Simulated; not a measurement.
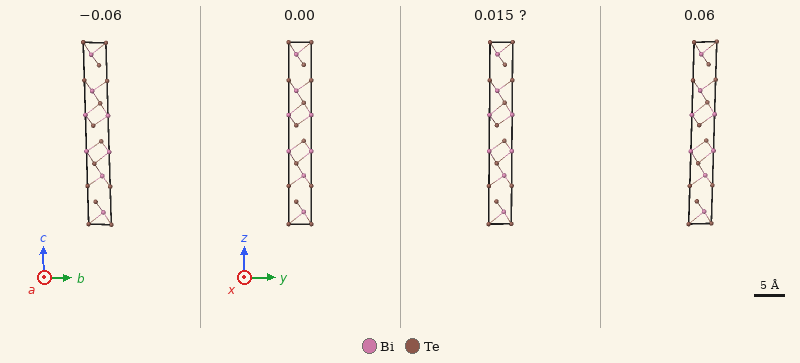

A scan of solid Bi$_{2}$Te$_{3}$ (R-3m): the cell is strained in shear in the yz plane, with the atoms kept at their fractional coordinates. x, y and z are the Cartesian axes of the input. The picture is a ball-and-stick view of the conventional cell (3 times the calculation's cell), seen along the a axis. Lengths and directions refer to the drawn axes.

All numbers below come from DFT LDA, scalar-relativistic, plane waves, PAW. (plane-wave cutoff 420 eV; k-point mesh 12 × 12 × 12; occupations gaussian; smearing width 0.03 eV; no spin polarisation). Energies (free energies at the smearing named) are counted from the cell as listed in its source, which wasn't relaxed.

```
engineering shear strain  energy change (meV/atom)
                  −0.060                      20.9
                  −0.030                       5.1
                   0.000                       0.0
                   0.015                         ?
                   0.045                      10.5
                   0.060                      18.4
```

**Fill in the missing row.**

A straight line between the two neighbours gives 3.5 meV/atom. A cubic through the four nearest rows (−0.030, 0.000, 0.045, 0.060) gives, with Lagrange weights, (−0.1000)(5.1) + (0.7500)(0.0) + (0.6000)(10.5) + (−0.2500)(18.4) = 1.2 meV/atom. The calculation gives 1.2 meV/atom, so the cubic is right to the digits shown and the straight line 2.3 meV/atom too high, as the curve bends upwards here.

The whole profile:

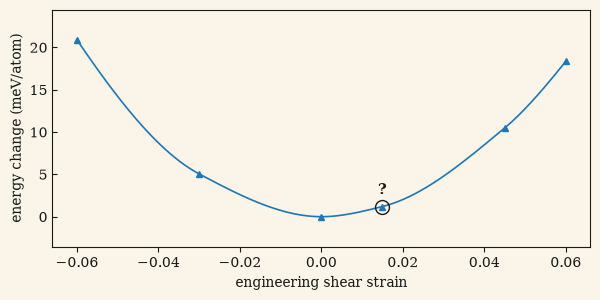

Run times: 6 of the runs behind this (LDA single point; inputs of 5 atoms) needed 51 s to 2.2 min of wall time each (median 1.8 min), on one thread of Intel Xeon 6975P-C (Granite Rapids). Launch command: `dft run input.yaml --threads 1 --pin off --max-ram 2560MiB --backend cpu --events-out ev --progress --plain --runs-dir out`. The hosts were shared, so the times are rough. The program was a development build.
